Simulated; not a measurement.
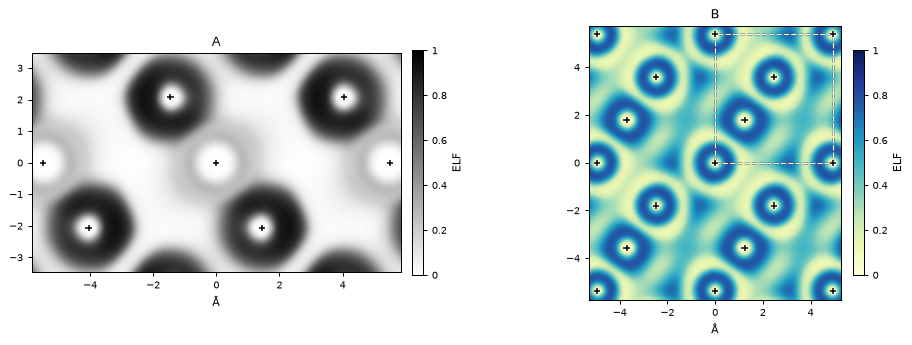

The electron localisation function of 2 systems, each on a plane through atoms (crosses mark nuclei in the plane).

These are results of DFT PBEsol, scalar-relativistic, plane waves, PAW, not measurements.

System 1: SnS2, the (110) plane of the conventional cell. Space group P-3m1; not relaxed (largest force 0.4 eV/Å); computed pressure about 6 GPa in this cell.

```cif
data_structure
_symmetry_space_group_name_H-M 'P 1'
_symmetry_Int_Tables_number 1
_cell_length_a 3.5983
_cell_length_b 3.5983
_cell_length_c 5.4940
_cell_angle_alpha 90.000
_cell_angle_beta 90.000
_cell_angle_gamma 120.000
_cell_volume 61.60
loop_
_atom_site_label
_atom_site_type_symbol
_atom_site_fract_x
_atom_site_fract_y
_atom_site_fract_z
_atom_site_occupancy
Sn1 Sn 0.00000 0.00000 0.00000 1
S1 S 0.66667 0.33333 0.26390 1
S2 S 0.33333 0.66667 0.73610 1
```

System 2: Nb2C, the (110) plane of the conventional cell. Space group P-3m1; a cell that goes back to a database of computed crystals (as listed there, or changed since), not necessarily the ambient phase.

```xyz
3
Lattice="3.1101 0.0000 0.0000 -1.5550 2.6934 0.0000 0.0000 0.0000 4.9467" Properties=species:S:1:pos:R:3 pbc="T T T"
Nb    1.5551    0.8978    3.7097
Nb    0.0000    1.7956    1.2370
C     0.0000    0.0000    0.0000
```

Q: Match each panel to its system.

A: Panel A is system 1, SnS2: the plane holds Sn and S. Sn–S (2.53 Å): the ELF peaks at about 0.85 in the valence shell of S, 0.8 Å from its nucleus, and is about 0.55 at the midpoint. Panel B is system 2, Nb2C: the plane holds Nb and C. Nb–C (2.18 Å): the ELF peaks at about 0.75 in the valence shell of C, 0.7 Å from its nucleus, and drops to about 0.25 between the two atoms.

Wall time of the runs with 3 atoms in the input: PBEsol single point, 9.5 s; PBEsol cell relaxation, 79 s. They ran on one thread (processor not recorded). Launch command of the longer: `dft run input.yaml --threads 1 --pin off --max-ram 1331MiB --backend cpu --events-out ev --progress --plain --runs-dir out`. This isn't a like-for-like benchmark. The program was a development build.
